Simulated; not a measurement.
**Zn18CO18 (cell with a defect): density, localisation and related maps**

```yaml
crystal:
  lattice:
    - [-4.91909, -2.84004, -5.29323]
    - [0.00000, 5.68007, -5.29323]
    - [4.91909, -2.84004, -5.29323]
  atoms:
    - { symbol: Zn, position: [0.26729, 0.94976, 0.29100] }
    - { symbol: Zn, position: [0.26736, 0.29130, 0.94955] }
    - { symbol: Zn, position: [0.91922, 0.95432, 0.60024] }
    - { symbol: Zn, position: [0.30382, 0.58175, 0.58148] }
    - { symbol: Zn, position: [0.92896, 0.27909, 0.27879] }
    - { symbol: Zn, position: [0.61930, 0.95299, 0.95273] }
    - { symbol: Zn, position: [0.91978, 0.60065, 0.95366] }
    - { symbol: Zn, position: [0.60216, 0.27581, 0.60973] }
    - { symbol: Zn, position: [0.60233, 0.60995, 0.27537] }
    - { symbol: Zn, position: [0.54281, 0.22365, 0.22344] }
    - { symbol: Zn, position: [0.54227, 0.56019, 0.89075] }
    - { symbol: Zn, position: [0.20692, 0.22158, 0.55940] }
    - { symbol: Zn, position: [0.54219, 0.89095, 0.55986] }
    - { symbol: Zn, position: [0.20701, 0.55956, 0.22143] }
    - { symbol: Zn, position: [0.88239, 0.22144, 0.88974] }
    - { symbol: Zn, position: [0.25983, 0.92365, 0.92338] }
    - { symbol: Zn, position: [0.87271, 0.55911, 0.55886] }
    - { symbol: Zn, position: [0.88243, 0.88997, 0.22102] }
    - { symbol: O, position: [0.14543, 0.82301, 0.15896] }
    - { symbol: O, position: [0.14539, 0.15931, 0.82285] }
    - { symbol: O, position: [0.79995, 0.81900, 0.47776] }
    - { symbol: O, position: [0.13701, 0.48626, 0.48606] }
    - { symbol: O, position: [0.80504, 0.15170, 0.15145] }
    - { symbol: O, position: [0.50217, 0.82434, 0.82403] }
    - { symbol: O, position: [0.79999, 0.47815, 0.81874] }
    - { symbol: O, position: [0.46962, 0.15306, 0.48573] }
    - { symbol: O, position: [0.46966, 0.48591, 0.15281] }
    - { symbol: O, position: [0.41564, 0.09619, 0.09597] }
    - { symbol: O, position: [0.42526, 0.42603, 0.76396] }
    - { symbol: O, position: [0.08123, 0.10312, 0.42936] }
    - { symbol: O, position: [0.42534, 0.76415, 0.42556] }
    - { symbol: O, position: [0.08128, 0.42967, 0.10290] }
    - { symbol: O, position: [0.75167, 0.10571, 0.76171] }
    - { symbol: O, position: [0.20616, 0.76300, 0.76142] }
    - { symbol: O, position: [0.74976, 0.43039, 0.43013] }
    - { symbol: O, position: [0.75184, 0.76189, 0.10523] }
    - { symbol: C, position: [0.04165, 0.76862, 0.76792] }
```

Method: DFT PBE, scalar-relativistic, plane waves, PAW.

The density is the valence pseudo-density of a PAW calculation; it isn't the true density close to the nuclei.

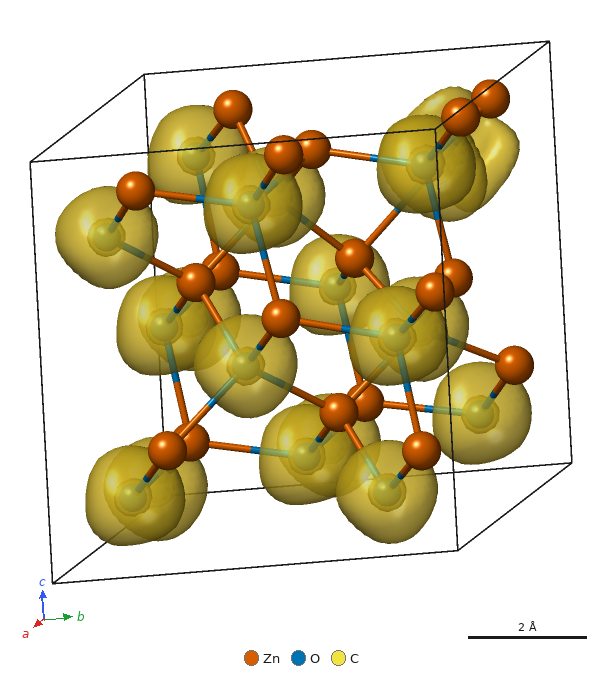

Figure 1. Isosurface of the ELF at 0.65 (yellow), seen slightly off an axis. Core shells and regions of very low density are left out. Sticks mark near contacts.

### Where are the electrons localised?

The surface consists of one region on O in which the atom's valence shell and bonds are merged, one region wrapped around C (its valence shell) and 17 regions wrapped around O (the valence shell of each), counted in one cell of 37 atoms. Any copies at cell faces, edges or corners count once. Along the contacts the grid gives the following. C–O (1.26 Å): the ELF peaks at about 0.85 between the atoms. Zn–O (1.94 Å): the ELF peaks at about 0.80 in the valence shell of O, 0.6 Å from its nucleus, and is about 0.30 at the midpoint; no shared electron pair shows on this line.

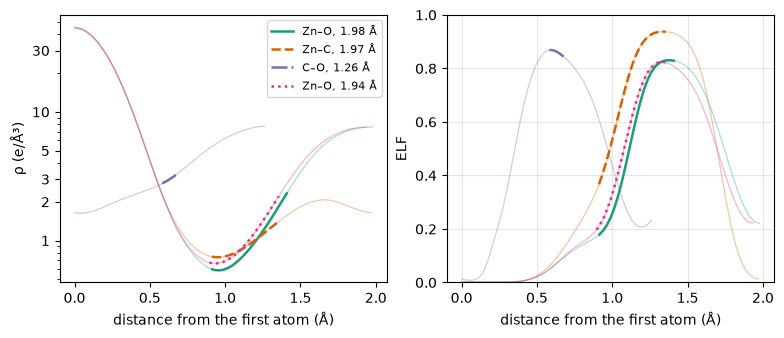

Figure 2. Valence electron density and electron localisation function along straight lines between neighbouring atoms. Thin, pale parts lie inside the atomic spheres.

### Compare the contacts.

Zn–O (1.98 Å): the density is about 0.59 e/Å³ at the midpoint; the ELF peaks at about 0.85 in the valence shell of O, 0.6 Å from its nucleus, and is about 0.25 at the midpoint; no shared electron pair shows on this line.
Zn–C (1.97 Å): ρ at the midpoint is about 0.75 e/Å³; the ELF peaks at about 0.95 in the valence shell of C, 0.6 Å from its nucleus, and is about 0.50 at the midpoint.
C–O (1.26 Å): ρ is about 3 e/Å³ halfway; the ELF peaks at about 0.85 between the atoms.
Zn–O (1.94 Å): the density is about 0.67 e/Å³ at the midpoint; the ELF peaks at about 0.80 in the valence shell of O, 0.6 Å from its nucleus, and is about 0.30 at the midpoint: no shared electron pair shows on this line.

### Does the calculation make it a metal, or give it a gap?

It has no gap at the Fermi level at this level of theory.

The PBE relaxation behind this (37 atoms in its input) took 8.1 min of wall time on 4 threads of Arm Neoverse V2, with a peak memory of 1.9 GiB. The command was `dft run input.yaml --threads 4 --pin off --max-ram 10240MiB --backend cpu --events-out ev --progress --plain --runs-dir out`. The host was shared, so the time is rough. The program was a development build.
